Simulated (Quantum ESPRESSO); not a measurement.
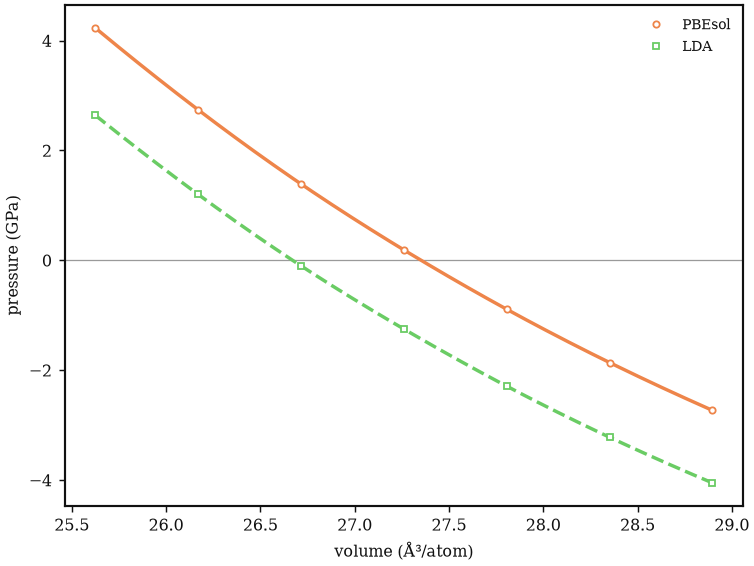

The plot gives the computed pressure against volume, with one curve for each functional, for Se (space group P3_121).

Computed with Quantum ESPRESSO 7.5: plane-wave DFT, no spin polarisation; energies at scaled volumes of the given cell, shape and fractions fixed, counted from the fit's minimum, third-order Birch-Murnaghan fit. All runs: no spin polarisation.

k mesh 6×6×5; occupations Fermi–Dirac; smearing width 0.05 eV; wave cutoff 1170 eV; density cutoff 4680 eV.

Settings that differ: PBEsol: potentials PseudoDojo-0.4.1-SR-PBEsol-standard; LDA: potentials PseudoDojo-0.4.1-SR-LDA-standard.

> Order the curves by fitted equilibrium volume, smallest first.

LDA 26.680, PBEsol 27.356 Å³/atom.

> Order the curves by fitted bulk modulus, smallest first.

PBEsol 56.1, LDA 60.3 GPa.

> For PBEsol: how does the pressure vary with volume?

It falls from 4.23 GPa at volume 25.63 Å³/atom to −2.73 GPa at 28.90 Å³/atom, and changes sign near 27.36 Å³/atom.

> For LDA: how does the pressure vary with volume?

It falls from 2.64 GPa at volume 25.63 Å³/atom to −4.05 GPa at 28.90 Å³/atom, and changes sign near 26.67 Å³/atom.

Caveats: the atomic fractions, and in a volume scan the shape, are frozen while scaling, which makes layered, chain and framework solids too stiff.

Wall times with 3 atoms in the input: LDA single point (7 runs), 54 to 67 s each; PBEsol single point (7 runs), 74 to 87 s each; LDA equation of state, 7.2 min; PBEsol equation of state, 9.9 min. They ran on one thread of Arm Neoverse V2 or Intel Xeon Platinum 8488C (Sapphire Rapids). Launch command: `OMP_NUM_THREADS=1 pw.x -in pw.in > pw.out`. Each time covers all that its run computed. The hosts were shared, so the times are rough.
